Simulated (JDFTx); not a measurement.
# Energy of AgI along an even scaling of the cell

System: AgI (Fm-3m, 2 atoms in the cell).
Method: Kohn-Sham DFT of a periodic cell, LDA, PseudoDojo-SR-LDA-0.4.1-standard, no spin polarisation (JDFTx 1.7.0 (patched build)).

The 7 runs differ only in the geometry, by an even scaling of the cell at fixed fractional positions. The structure derives from a Materials Project entry.

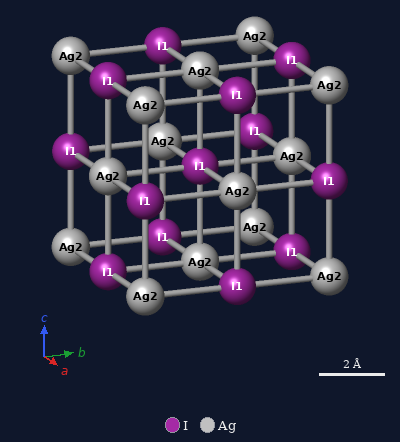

Figure 1. The structure of run 4 (ball-and-stick view of the cell 4 times as large as that of the calculation, set on its symmetry axes, seen slightly off an axis; atoms are numbered from 1 in the order of the input). An atom can appear more than once, as a periodic image.

## Input of run 4
```
lattice Face-Centered Cubic 11.6577204628
coords-type Lattice
ion I      0.5000000000     0.5000000000     0.5000000000 1
ion Ag     0.0000000000     0.0000000000     0.0000000000 1

ion-species pseudo/I.upf
ion-species pseudo/Ag.upf
elec-cutoff 43 344
elec-ex-corr lda-PW
kpoint-folding 8 8 8
elec-smearing Fermi 0.0018374661
elec-n-bands 19
electronic-SCF nIterations 100 energyDiffThreshold 1e-09
electronic-minimize nIterations 30 energyDiffThreshold 1e-7
forces-output-coords Cartesian

dump-name run.$VAR
dump End Ecomponents EigStats BandEigs Kpoints Forces Stress
```

Command:
```bash
jdftx -c 1 -i AgI.in -o AgI.out
```

Lattice vectors (Å) and fractional positions of run 4:
```
   0.000000    3.084500    3.084500
   3.084500    0.000000    3.084500
   3.084500    3.084500    0.000000
I   0.500000  0.500000  0.500000
Ag  0.000000  0.000000  0.000000
```

Run 2 has the same physical settings and fractional positions; its lattice vectors (Å) are:
```
   0.000000    3.042812    3.042812
   3.042812    0.000000    3.042812
   3.042812    3.042812    0.000000
```

## Results, with one run withheld

| run | volume per atom (Å³) | free energy per atom, from the lowest run given (meV) | pressure (GPa) | gap on the mesh (eV) |
| --- | --- | --- | --- | --- |
| 1 | 27.586 | 0.00 | −3.22 | 0.35 |
| 2 | 28.173 | ? | ? | ? |
| 3 | 28.759 | 28.81 | −4.61 | 0.46 |
| 4 | 29.346 | 46.65 | −5.16 | 0.51 |
| 5 | 29.933 | 66.36 | −5.62 | 0.56 |
| 6 | 30.520 | 87.65 | −6.02 | 0.61 |
| 7 | 31.107 | 110.29 | −6.36 | 0.65 |

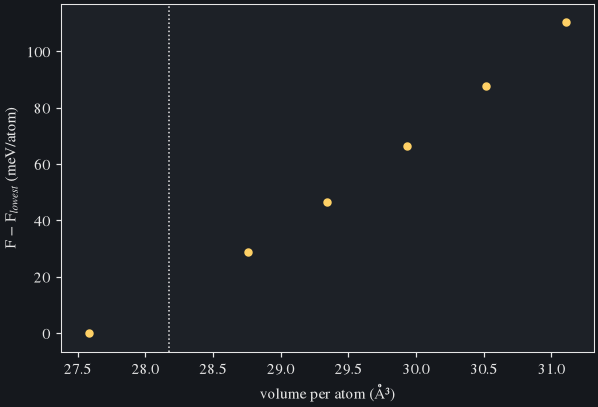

Figure 2. Free energy per atom of the runs given; the dotted line marks run 2.

What should run 2 give?

A cubic polynomial in V^(−2/3) (the Birch–Murnaghan form), fitted to the 6 runs given, misses them by under 0.01 meV per atom. With x = V^(−2/3) − 0.10473 Å⁻², it reads F = 51.814 − 13905 x + 6.2689e+05 x² + 4.5319e+06 x³ (meV per atom). At run 2 it gives 13.16 meV per atom, and the run itself gives 13.14. The slope of the fit gives a pressure −dF/dV of −3.95 GPa there, and the run prints −3.97 GPa. The fit has no minimum inside this range. The gap on the mesh goes, without turning, from 0.35 eV in run 1 to 0.65 eV in run 7; run 2 has 0.41 eV. These are gaps of this functional on this mesh, which can miss the band edges; they aren't the measured gap.

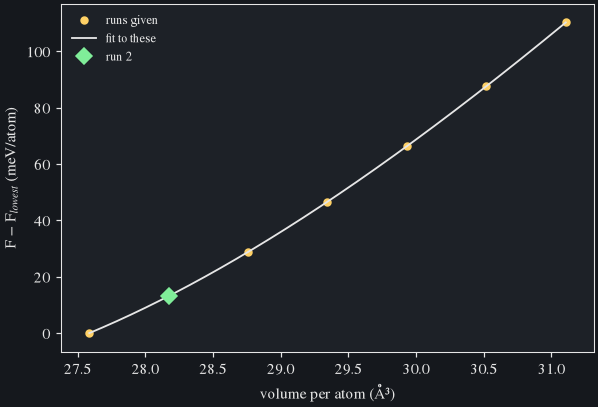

Figure 3. The fit and the withheld run.

## Some lines of the output (run 2)
```
[...]
unit cell volume = 380.235
     Etot =     -159.3260830198282747
        F =     -159.3260924128331055
	HOMO-LUMO gap: +0.015043
	Optical gap  : +0.078563 at state 0 ( [ +0.000000 +0.000000 +0.000000 ] spin 0 )
```

Run times: 7 timed runs behind this (LDA equation of state; inputs of 2 atoms) took 99 s to 2.9 min of wall time each (median 2.4 min), on one thread of Intel Xeon Platinum 8259CL (Skylake/Cascade Lake). The hosts were shared with other jobs, which can slow a run.
